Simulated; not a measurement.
System: AlCu₃, space group Pm-3m (No. 221).

Structure:
```yaml
crystal:
  lattice:
    - [3.64182, 0.00000, 0.00000]
    - [0.00000, 3.64182, 0.00000]
    - [0.00000, 0.00000, 3.64182]
  atoms:
    - { symbol: Al, position: [0.00000, 0.00000, 0.00000] }
    - { symbol: Cu, position: [0.50000, 0.50000, 0.00000] }
    - { symbol: Cu, position: [0.50000, 0.00000, 0.50000] }
    - { symbol: Cu, position: [0.00000, 0.50000, 0.50000] }
```

How it was computed, with an electronic-structure code: energy, stress and cell of a relaxed crystal along a series of strains, atoms and what the cell freedom names relaxed within the symmetry; stress is positive in compression; plane waves with PAW datasets, Γ-centred k mesh; energies extrapolated to zero smearing. Level: r2SCAN, no spin polarisation.

```csv
setting,value
wave cutoff,500 eV
k mesh,14×14×14
occupations,Gaussian
smearing width,0.1 eV
strain kind,shear ca
cell freedom,"cell held, c moved along a by strain times its height"
```

Describe the result: the energy change and stress xx against strain. The strain takes the values 0, 2, 4, 6, 8, 12 %.

The energy change rises from 0.00 meV/atom at strain 0 % to 54.69 meV/atom at 12 %. The stress xx rises from 0.03 GPa at strain 0 % to 1.77 GPa at 12 %. The solid is metallic at every point.

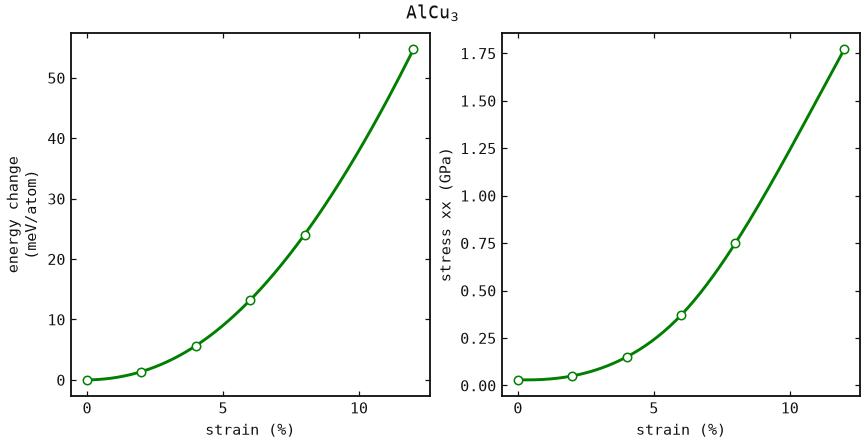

Cost: 6 timed runs behind this (r2SCAN single point; inputs of 4 atoms) took 27 s to 5.9 min of wall time each (median 5.4 min), on one thread of Intel Xeon Platinum 8259CL (Skylake/Cascade Lake) or Intel Xeon at 2.5 GHz (Skylake/Cascade Lake). The hosts were shared, so the times are rough. The program was a development build.
